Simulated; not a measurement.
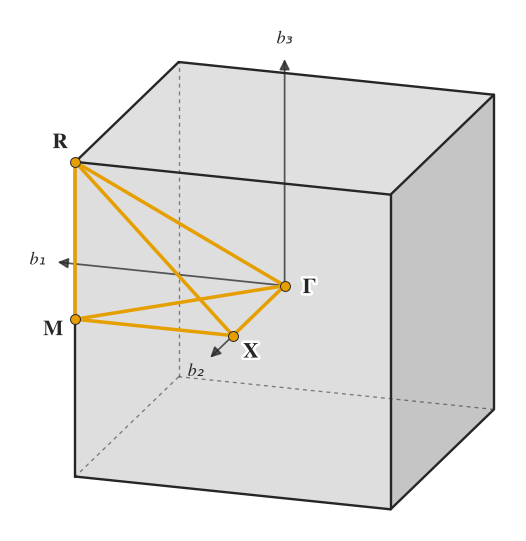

Crystal: TiCo₃, the input geometry of an electronic-structure calculation (not necessarily at equilibrium). The first Brillouin zone and its special points. Symmetry computed with spglib at a tolerance of 0.002 Å; standard conventional cell.

Space group No. 221, Pm-3m; a = 3.571 Å, b = 3.571 Å, c = 3.571 Å, α = 90.00°, β = 90.00°, γ = 90.00°.

Labels and path follow the convention of Hinuma et al. (2017), as computed by seekpath; the arrows show the directions of the reciprocal primitive vectors b₁, b₂, b₃, in which coordinates are given; lengths include the factor 2π.

**List the special points with their coordinates and distances from Γ.**

```json
{"point": "Γ", "k₁": "0", "k₂": "0", "k₃": "0", "length of k (1/Å)": "0.000"}
{"point": "R", "k₁": "1/2", "k₂": "1/2", "k₃": "1/2", "length of k (1/Å)": "1.524"}
{"point": "M", "k₁": "1/2", "k₂": "1/2", "k₃": "0", "length of k (1/Å)": "1.244"}
{"point": "X", "k₁": "0", "k₂": "1/2", "k₃": "0", "length of k (1/Å)": "0.880"}
```

**What is the zone's volume?**

(2π)³ over the primitive cell's volume of 45.54 Å³: 5.45 Å⁻³.

Time and hardware: the calculation behind this (4 atoms in its input) took 6.3 s on 2 threads (processor not recorded). The program was a development build.
